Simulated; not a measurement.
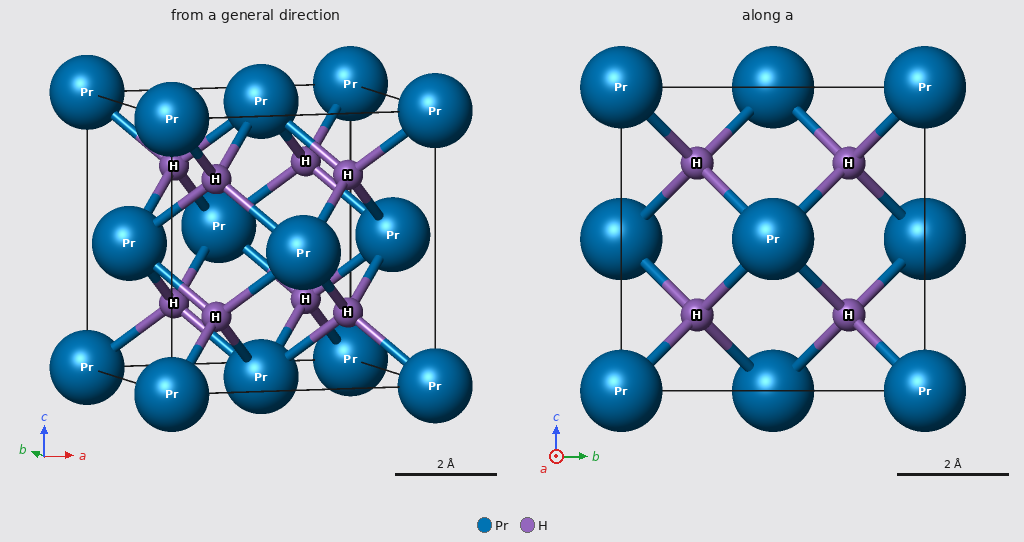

Drawn in the ball-and-stick manner and seen from a general direction and along the a axis. The lines enclose the conventional unit cell; boundary atoms appear with their images.

Unit-cell dimensions: a = 5.517 Å, b = 5.517 Å, c = 5.517 Å, α = 90.00°, β = 90.00°, γ = 90.00°.

> Read off the composition.

PrH$_{2}$. The cell holds 4 Pr, 8 H, counting shared atoms by their share.

> Lattice type?

Face-centred cubic.

> What is the name of this structure type?

Fluorite (CaF₂ type).

> How many neighbours does H have, and of what kind?

Four Pr in a tetrahedral arrangement at about 2.4 Å.

Provenance: a structure as deposited in the Crystallography Open Database. Earlier steps of the study may have refined or changed the cell and positions. It was set up as input for a calculation with the program.

The run behind this (3 atoms in its input) lasted 3.5 s of wall time on 2 threads of Arm Neoverse V1, with a peak memory of 0.27 GiB. The host was shared, so the time is rough. The program was a development build.
